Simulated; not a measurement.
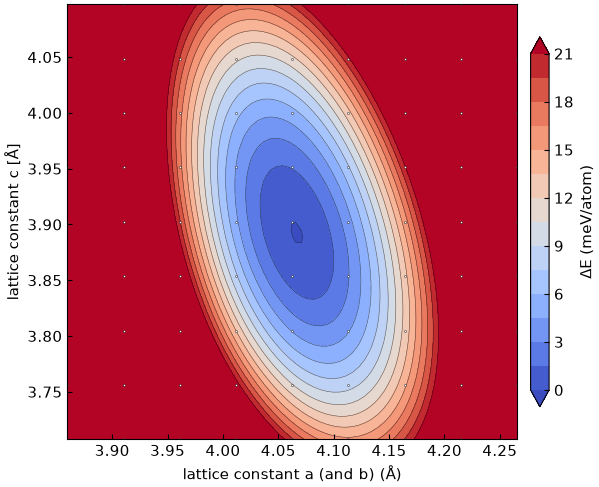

YSi₂ (P6/mmm, No. 191; 3 atoms in the cell). 
- The energy is mapped over the lattice constants a and c of the conventional cell.
- First axis: lattice constant a (and b). Second axis: lattice constant c.
- Nothing is relaxed (symmetry fixes all fractional coordinates).
- The grid has 9 × 9 points.
- Points are written as (first, second).
- Energies: meV/atom, counted from the lowest grid point.
- Theory: DFT PBEsol, scalar-relativistic, plane waves, PAW. Settings: cutoff 420 eV, k-mesh 12×12×10 in the order of the run's cell vectors, methfessel-paxton smearing 0.35 eV, no spin polarisation.

The picture shows filled contours, dots at the grid points, one colour for all values above the top of the scale. Between grid points the surface is interpolated.

Q: Estimate the position of the minimum and the force constants in these coordinates.

A: The interpolated minimum is at lattice constant a (and b) ≈ 4.066 Å, lattice constant c ≈ 3.892 Å. The curvatures there are about 10 eV/Å² and 3.1 eV/Å², with a cross term of about 2.4 eV/Å² (per cell of 3 atoms). Round the minimum the valley is somewhat tilted: raising lattice constant a (and b) shifts the best value of lattice constant c downwards (coupling k₁₂/√(k₁₁k₂₂) about 0.4).

The run behind this (3 atoms in its input) took 5.4 min (wall time) on one thread of Arm Neoverse V2. Command: `dft run input.yaml --threads 1 --pin off --max-ram 2048MiB --backend cpu --events-out ev --progress --plain --runs-dir out`. The host was shared, so the time is rough. The program was a development build.
